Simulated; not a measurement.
The structure in question:

```yaml
crystal:
  lattice:
    - [4.47064, 0.00000, 0.00000]
    - [0.00000, 4.47064, 0.00000]
    - [0.00000, 0.00000, 4.47064]
  atoms:
    - { symbol: Zr, position: [0.00000, 0.00000, 0.00000] }
    - { symbol: O, position: [0.50000, 0.00000, 0.00000] }
    - { symbol: Zr, position: [0.00000, 0.50000, 0.50000] }
    - { symbol: O, position: [0.50000, 0.50000, 0.50000] }
    - { symbol: Zr, position: [0.50000, 0.00000, 0.50000] }
    - { symbol: O, position: [0.00000, 0.00000, 0.50000] }
    - { symbol: Zr, position: [0.50000, 0.50000, 0.00000] }
    - { symbol: O, position: [0.00000, 0.50000, 0.00000] }
```

Q: Characterise the structure given above.

A: The material is ZrO. Space group: Fm-3m (No. 225). Lattice: face-centred cubic. This arrangement goes by the name rock salt (NaCl type). The cell has 8 atoms, namely 4 Zr, 4 O.

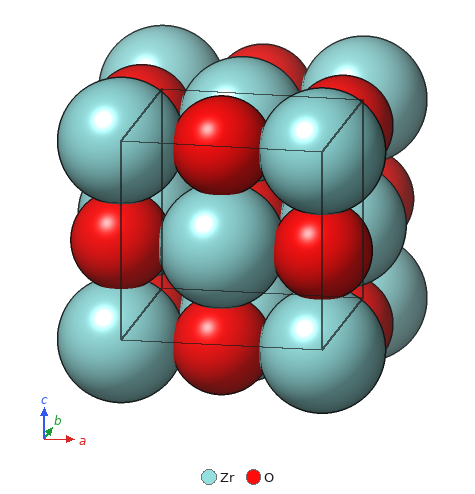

View slightly off an axis, drawn as a space-filling model. The wireframe shows the conventional unit cell. Colours: zirconium light teal, oxygen red.

Its origin is a structure as deposited in the Crystallography Open Database. The cell was then strained or its atoms displaced on purpose. An electronic-structure calculation with the program was run on it.

At this level of theory the cell isn't at rest (compressed, at 18 GPa), so its distances can differ from those at equilibrium, the more so the softer the solid.

Run time: the r2SCAN single point behind this (2 atoms in its input) needed 12 s of wall time on one thread (processor not recorded). Command: `dft run input.yaml --threads 1 --pin off --max-ram 1331MiB --backend cpu --events-out ev --progress --plain --runs-dir out`. The program was a development build.
